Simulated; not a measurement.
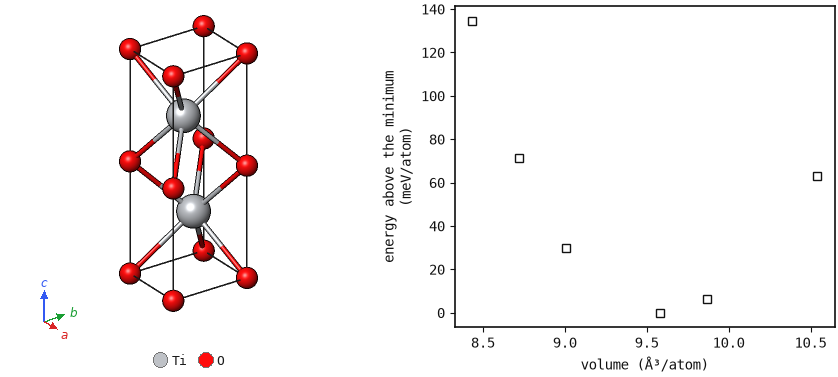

The plot gives the computed energy above the minimum against volume for TiO, space group P6_3/mmc (No. 194). The conventional cell is drawn beside the plot.

The given structure:
```cif
data_structure
_symmetry_space_group_name_H-M 'P 1'
_symmetry_Int_Tables_number 1
_cell_length_a 2.8263
_cell_length_b 2.8263
_cell_length_c 5.5411
_cell_angle_alpha 90.000
_cell_angle_beta 90.000
_cell_angle_gamma 120.000
_cell_volume 38.33
loop_
_atom_site_label
_atom_site_type_symbol
_atom_site_fract_x
_atom_site_fract_y
_atom_site_fract_z
_atom_site_occupancy
Ti1 Ti 0.33333 0.66667 0.25000 1
Ti2 Ti 0.66667 0.33333 0.75000 1
O1 O 0.00000 0.00000 0.00000 1
O2 O 0.00000 0.00000 0.50000 1
```

Calculation: third-order Birch-Murnaghan fit to density functional energies at scaled volumes of the given relaxed cell, shape and atoms relaxed at each volume (as far as symmetry leaves them free); energies count from the fitted minimum; plane waves with PAW datasets, Γ-centred k mesh. Level: r2SCAN, no spin polarisation.

wave cutoff 500 eV; k mesh 18×18×8; occupations Gaussian; smearing width 0.1 eV.

The points at volume 9.296 Å³/atom and 10.158 Å³/atom are left out of the plot. What values does the calculation give there?

| volume (Å³/atom) | energy above the minimum (meV/atom) |
| --- | --- |
| 9.296 | 7.1 |
| 10.158 | 24.2 |

Caveats: the gap is small or closes, and spin-orbit coupling could change it; no spin polarisation, a magnetic state may lie lower.

Wall-clock times with 4 atoms in the input, where recorded: r2SCAN fixed-volume relaxation (7 runs), 50 s to 4 min each; r2SCAN cell relaxation, 5.3 min. They ran on one thread of Arm Neoverse V1 or Intel Xeon at 2.5 GHz (Skylake/Cascade Lake). Launch command: `dft run input.yaml --threads 1 --pin off --max-ram 2560MiB --backend cpu --events-out ev --progress --plain --runs-dir out`. Each time covers all that its run computed. The hosts were shared, so the times are rough. The program was a development build.
